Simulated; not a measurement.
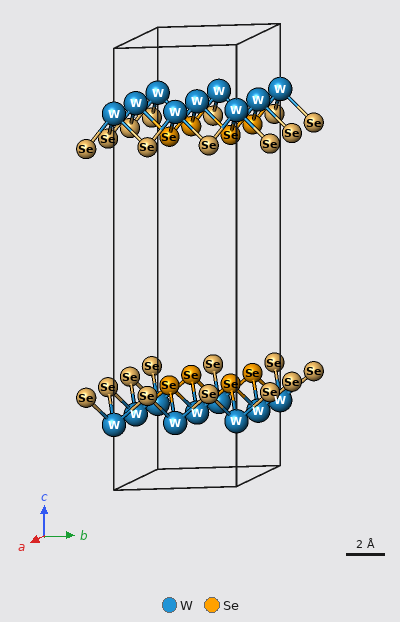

*The structure (ball-and-stick view of the 2 × 2 repeat of the cell, with the vacuum cut short, seen slightly off an axis; neighbours outside the cell are drawn fainter).*

Near neighbours in the crystal (not all of them lie inside the picture): W has 3 Se at 2.52 Å; Se has 3 W at 2.52 Å.

## Single-point calculation, with input and output: WSe

System: WSe (slab, 4 atoms in the cell).
Method: DFT, PBEsol, plane waves, PAW, no spin polarisation.

The structure derives from a Materials Project entry. Figures and captions count atoms from 1; the log counts them from 0 in places.

### Log
```
Engine: dft, x86_64-unknown-linux-gnu
Pseudopotentials: kind: paw
Pseudopotential: W, paw, valence charge 14, recommended cutoff 420 eV (normal), W.paw
Pseudopotential: Se, paw, valence charge 16, recommended cutoff 420 eV (normal), Se.paw
Functional definition: PBEsol
  exchange = pbesol_x
  correlation = pbesol_c
Crystal: 4 atoms, lattice volume = 293.238 Å³
Basis set: ecut = 499.3289376138798 eV, 7321 PW (Γ), exchange–correlation on 48×48×480 points (8 copies of the dense FFT grid, shifted against one another)
Bands: 36, of which v1, the nominal top of the filled ones, is band 30 counted from 1 (29 counted from 0)
Symmetry: 6 space group operations
k-points: 12 of 81 (time reversal used)
Non-local potential: W, projectors of the file, l = 0: 3, l = 1: 2, l = 2: 2, l = 3: 1
Non-local potential: Se, projectors of the file, l = 0: 2, l = 1: 2, l = 2: 3, l = 3: 1
PAW form: soft (Blöchl's): semilocal exchange-correlation on the pseudo side does not see the compensation charge
PAW frozen core: W, regenerated for the run's functional, and the local potential with it (the file was generated under x = pbe(κ = 0.804, μ = 0.2195149727645171), c = pbe(β = 0.06672455060314922))
PAW frozen core: Se, regenerated for the run's functional, and the local potential with it (the file was generated under x = pbe(κ = 0.804, μ = 0.2195149727645171), c = pbe(β = 0.06672455060314922))
PAW one-centre angular grid: W, 590 points (default); XC on 64 Gauss nodes
PAW one-centre angular grid: Se, 590 points (default); XC on 64 Gauss nodes
Initial density: superposition of atomic densities (neutral atoms: chi_scale 0, normalization atom), corrected by the library's trained network
Initial wavefunctions: pseudopotential atomic-orbital guess
Functional: x = pbesol(κ = 0.804, μ = 0.12345679012345678), c = pbesol(β = 0.046)
SCF iter   1: F=—  HF=-31357.848426 eV  |F-HF|=—  |Δ(HF+E_count)|=         —  Δρ=4.65e-3  dr2=9.23e-2  ethr=1.77e-3  p=0.000 e·Å  D=9.70e-14 V/Å  ΔV_dip=-0.00 eV  dr2_dipole=2.18e-8  V_vac-E_F(+/−)=5.30/5.30 eV  ⟨swp⟩=7.9  Hψ=1733  notcnv=0
efield: sawtooth ramp at fractional position 0.9800 (placed from the atoms, in the widest stretch of the axis that holds none; the zero of the levels goes with the place), width 0.0400; the density the first Hamiltonian is built on has a dipole p = 0.000 e·Å; the dipole correction subtracts the counter field D = 9.70e-14 V/Å, which shifts the + side's vacuum level by -0.00 eV against the − side's; the planar-averaged density in the ramp window peaks in size at 9.6e-5 e/Å³
preconditioner: auto → Resta (q_TF=auto, 2.094 Å⁻¹)  ε∞=3.7  [insulator: Δε(μ)=0.336 eV  Ē_g=6.457 eV  σ=0.050 eV  W_gap=1.00  n_scr=20 (ndim 8)  ℏωp=10.6 eV  f_vac=0.643  D(μ)=0.00/eV (n_scr^D=0)  ε∞_Penn≈3.7  vacuum switching on, ρ_ref=3.0e-3 e/Å³]
SCF iter   2: F=—  HF=-31357.841885 eV  |F-HF|=—  |Δ(HF+E_count)|=   6.54e-3  Δρ=2.68e-3  dr2=4.47e-2  ethr=1.54e-4  p=-0.000 e·Å  D=-6.83e-5 V/Å  ΔV_dip=0.00 eV  dr2_dipole=1.02e-8  V_vac-E_F(+/−)=5.07/5.07 eV  ⟨swp⟩=2.3  Hψ=701  notcnv=0  defer=22
SCF iter   3: F=—  HF=-31357.840634 eV  |F-HF|=—  |Δ(HF+E_count)|=   1.25e-3  Δρ=1.64e-3  dr2=2.08e-2  ethr=7.45e-5  p=-0.000 e·Å  D=-3.31e-5 V/Å  ΔV_dip=0.00 eV  dr2_dipole=1.18e-8  V_vac-E_F(+/−)=4.98/4.98 eV  ⟨swp⟩=2.0  Hψ=576  notcnv=0  defer=22
SCF iter   4: F=—  HF=-31357.839306 eV  |F-HF|=—  |Δ(HF+E_count)|=   1.33e-3  Δρ=3.41e-4  dr2=1.20e-3  ethr=3.47e-5  p=-0.000 e·Å  D=-1.66e-5 V/Å  ΔV_dip=0.00 eV  dr2_dipole=2.63e-7  V_vac-E_F(+/−)=4.80/4.80 eV  ⟨swp⟩=2.0  Hψ=556  notcnv=0  defer=22
SCF iter   5: F=—  HF=-31357.839460 eV  |F-HF|=—  |Δ(HF+E_count)|=   1.54e-4  Δρ=1.93e-4  dr2=2.95e-4  ethr=2.00e-6  p=0.000 e·Å  D=1.18e-4 V/Å  ΔV_dip=-0.00 eV  dr2_dipole=2.45e-6  V_vac-E_F(+/−)=4.74/4.74 eV  ⟨swp⟩=2.5  Hψ=550  notcnv=0  defer=22
SCF iter   6: F=—  HF=-31357.839626 eV  |F-HF|=—  |Δ(HF+E_count)|=   1.66e-4  Δρ=9.50e-5  dr2=1.12e-4  ethr=4.92e-7  p=-0.001 e·Å  D=-3.26e-4 V/Å  ΔV_dip=0.01 eV  dr2_dipole=1.67e-5  V_vac-E_F(+/−)=4.72/4.71 eV  ⟨swp⟩=2.1  Hψ=533  notcnv=0  defer=22
SCF iter   7: F=—  HF=-31357.839649 eV  |F-HF|=—  |Δ(HF+E_count)|=   2.31e-5  Δρ=5.82e-5  dr2=4.00e-5  ethr=1.86e-7  p=0.000 e·Å  D=1.98e-4 V/Å  ΔV_dip=-0.01 eV  dr2_dipole=6.27e-6  V_vac-E_F(+/−)=4.70/4.71 eV  ⟨swp⟩=2.0  Hψ=526  notcnv=0  defer=22
SCF iter   8: F=—  HF=-31357.839718 eV  |F-HF|=—  |Δ(HF+E_count)|=   6.91e-5  Δρ=1.93e-5  dr2=3.27e-6  ethr=6.67e-8  p=0.000 e·Å  D=3.33e-5 V/Å  ΔV_dip=-0.00 eV  dr2_dipole=1.63e-7  V_vac-E_F(+/−)=4.70/4.70 eV  ⟨swp⟩=2.0  Hψ=531  notcnv=0  defer=22
SCF iter   9: F=—  HF=-31357.839720 eV  |F-HF|=—  |Δ(HF+E_count)|=   2.33e-6  Δρ=5.65e-6  dr2=1.82e-7  ethr=5.44e-9  p=0.000 e·Å  D=9.27e-6 V/Å  ΔV_dip=-0.00 eV  dr2_dipole=1.00e-8  V_vac-E_F(+/−)=4.70/4.70 eV  ⟨swp⟩=2.2  Hψ=541  notcnv=0  defer=22
SCF iter  10: F=-31357.839721 eV  HF=-31357.839721 eV  |F-HF|=1.14e-8  |Δ(HF+E_count)|=   2.70e-7  Δρ=1.49e-6  dr2=9.78e-9  ethr=1.67e-10  p=0.000 e·Å  D=9.20e-7 V/Å  ΔV_dip=-0.00 eV  dr2_dipole=4.75e-11  V_vac-E_F(+/−)=4.70/4.70 eV  ⟨swp⟩=11.1  Hψ=1933  notcnv=0
SCF 1 converged in 10 iterations: F = -31357.839721 eV  dr2 = 9.78e-9
  greatest PAW one-centre occupation: 1.000 electrons in one spin orbital (limit 2), on the Se atom at site 1 (counted from 0), in its partial waves of l = 2
```

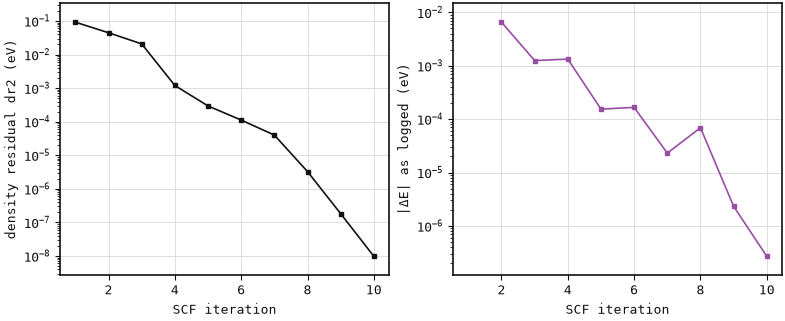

*Convergence of the self-consistent field: density residual dr2 and size of the energy change against the SCF iteration.*

The residual falls at every step.

```
SCF converged after 10 iterations
Free energy (F): -31357.839721 eV
Harris-Foulkes:  -31357.839721 eV  (|F-HF|=1.14e-8)
Internal energy: -31357.839720 eV  (E = F + TS)
E sigma→0 (E₀):  -31357.839721 eV
Entropy (-TS):   -0.000000 eV (-0.000 meV/atom)
Fermi energy:    0.459748 eV
Dipole field:    D = -0.000007 V/Å  (p = -0.000011 e·Å, saw-weighted, corrected)
Work function:   Φ+ = 4.6963 eV   Φ− = 4.6961 eV
Levels:          The Fermi level and band energies are counted from a zero that moves with the ramp; work functions are not
--- Per-component energies (eV) ---
  E_band       = -1803.322422
  E_kinetic    = 1123.232116
  E_local      = -35435.276803  (includes V_loc(G=0)·N_el)
  E_nonlocal   = -1175.157146
  E_hartree    = 17083.618208
  E_xc         = -728.464428
  E_vxc        = -662.144226  (∫ρ·V_xc dr)
  E_paw        = -20609.015761  (= ΣΔE_a)
  E_vpaw       = 178.790073  (= ΣTr[D̂ρ^β])
  E_aug_tail   = -0.000530  (compensation charges beyond the density's cutoff)
  E_efield     = 0.000000  (sawtooth field / dipole correction)
  E_vefield    = 0.000000  (∫n·V_field dr)
  E_ewald      = 8380.764138
  E_core_change = 2.460485  (= ΣΔE_core)
  E_smearing   = -0.000000  (= −TS)
  E_closure    = -0.000000  (closes the sum)
  Σ components = -31357.839721   (vs F -31357.839721, Δ=0.00e0)
--- Forces (eV/Å), atoms counted from 1 ---
  atom   1  W      0.00000000     0.00000000     0.72881194
  atom   2  Se    -0.00000000     0.00000000    -0.72890150
  atom   3  Se     0.00000000     0.00000000     0.72890332
  atom   4  W     -0.00000000     0.00000000    -0.72880041
  max |Σ_I F_I| component: 1.34e-5 eV/Å
--- Stress (GPa, compression-positive) ---
       -6.597255       0.000000       0.000000
        0.000000      -6.597255       0.000000
        0.000000       0.000000      -1.332487
  P = ⅓ Tr σ = -4.8423 GPa (-48.423 kbar)
--- Band table (eV; the first three rows and the last of 12) ---
  k-point 0: bands = ["-73.7938", "-73.7938", "-47.7064", "-47.7064", "-47.7064", "-47.7064", "-47.6446", "-47.6446", "-47.6446", "-47.6446", "-47.6193", "-47.6193", "-38.0881", "-38.0881", "-37.8105", "-37.8105", "-37.8105", "-37.8105", "-14.2408", "-14.2408", "-5.4946", "-5.4946", "-1.5063", "-1.5063", "-1.5063", "-1.5063", "-0.4190", "-0.4189", "-0.1418", "-0.1418", "0.8189", "0.8189", "0.8189", "0.8189", "3.6001", "3.6001"]
  k-point 1: bands = ["-73.7926", "-73.7925", "-47.7064", "-47.7064", "-47.7059", "-47.7059", "-47.6448", "-47.6448", "-47.6447", "-47.6447", "-47.6190", "-47.6190", "-38.0838", "-38.0838", "-37.8367", "-37.8367", "-37.8168", "-37.8168", "-14.0930", "-14.0930", "-5.2328", "-5.2328", "-2.2322", "-2.2322", "-1.5028", "-1.5028", "-0.3694", "-0.3694", "-0.1621", "-0.1621", "0.8143", "0.8144", "0.9593", "0.9594", "3.1557", "3.1565"]
  k-point 2: bands = ["-73.7895", "-73.7895", "-47.7064", "-47.7064", "-47.7044", "-47.7044", "-47.6454", "-47.6454", "-47.6449", "-47.6449", "-47.6183", "-47.6183", "-38.0728", "-38.0728", "-37.9027", "-37.9027", "-37.8327", "-37.8327", "-13.6863", "-13.6863", "-4.5670", "-4.5669", "-3.5298", "-3.5298", "-1.6274", "-1.6274", "-0.5399", "-0.5399", "-0.4142", "-0.4142", "1.1084", "1.1084", "1.1441", "1.1441", "3.2800", "3.2807"]
  k-point 11: bands = ["-73.7821", "-73.7820", "-47.7040", "-47.7040", "-47.7034", "-47.7034", "-47.6463", "-47.6463", "-47.6459", "-47.6458", "-47.6167", "-47.6167", "-38.0451", "-38.0450", "-37.9730", "-37.9730", "-37.9589", "-37.9589", "-12.4207", "-12.4207", "-4.9011", "-4.9010", "-4.4886", "-4.4886", "-2.9571", "-2.9571", "-0.4314", "-0.4313", "-0.2244", "-0.2244", "1.8853", "1.8853", "2.0272", "2.0272", "4.4710", "4.4710"]
```

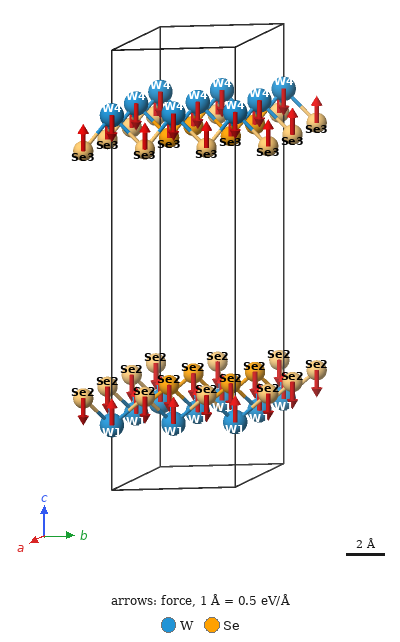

*Forces on the atoms as red arrows (ball-and-stick view of the 2 × 2 repeat of the cell, with the vacuum cut short, seen slightly off an axis; neighbours outside the cell are drawn fainter; atoms are numbered from 1 in the order of the input).*

The largest act on Se2, Se3 (0.73 eV/Å); W1, W4 (0.73 eV/Å). The geometry is not a stationary point of this energy.

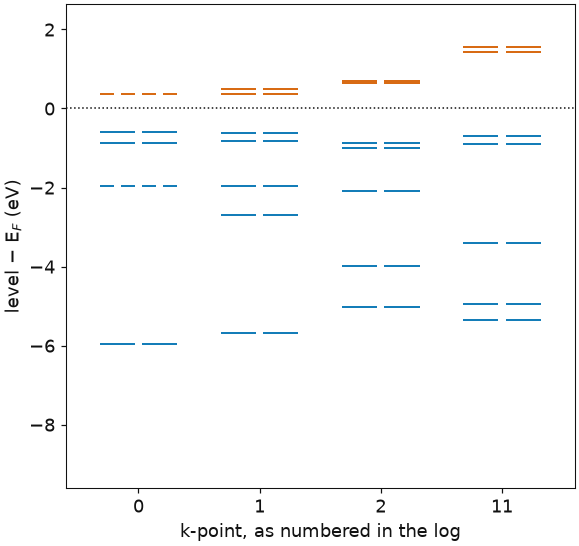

*Kohn–Sham levels near the Fermi level (dotted) at the few k-points that the log prints; levels within 0.02 eV of each other stand side by side.*

Among these points the highest filled and lowest empty levels are 0.96 eV apart; the gap on the full mesh, 0.32 eV, has an edge at a point that isn't printed.

This output came from the following input.

### Input
```yaml
crystal:
  lattice:
    - [3.2702526784, 0.0, 0.0]
    - [-1.6351263392, 2.8321218963, 0.0]
    - [0.0, 0.0, 31.6612169706]
  atoms:
    - { symbol: W, position: [0.0, 0.0, 0.2368828718] }
    - { symbol: Se, position: [0.3333333333, 0.6666666667, 0.2897164081] }
    - { symbol: Se, position: [0.3333333333, 0.6666666667, 0.7102835919] }
    - { symbol: W, position: [0.0, 0.0, 0.7631171282] }
basis:
  ecutwfc: "36.7 Ry"
kpoints:
  mp_grid: { grid: [9, 9, 1] }
hamiltonian:
  xc: pbesol
scf:
  occupations: { method: gaussian, width: 0.05 }
output:
  forces: true
  eigenvalues: true
  stress: true
efield:
  axis: 3
  dipole_correction: true
  ramp_width: 0.04
```

Launch command:
```bash
dft run input.yaml --threads 1 --pin off --max-ram 2560MiB --backend cpu --events-out ev --progress --plain --runs-dir out
```

### Results in brief

| quantity | value |
| --- | --- |
| outcome | converged |
| electrons treated | 60 |
| free energy | −31357.8397 eV |
| Fermi energy | 0.460 eV |
| gap on the k-point mesh | 0.32 eV |
| largest force (length of the vector) | 0.729 eV/Å |
| hardware | 1 thread of Intel Xeon @ 2.50GHz (Skylake/Cascade Lake), 32 GiB of memory available, shared host |
| wall time | 17 s |
| peak memory | 0.59 GiB |

### Remarks

Settings noted for this run: basis.ecutwfc set to 36.7 Ry (from 420). Spin–orbit coupling is left out, which matters for W.
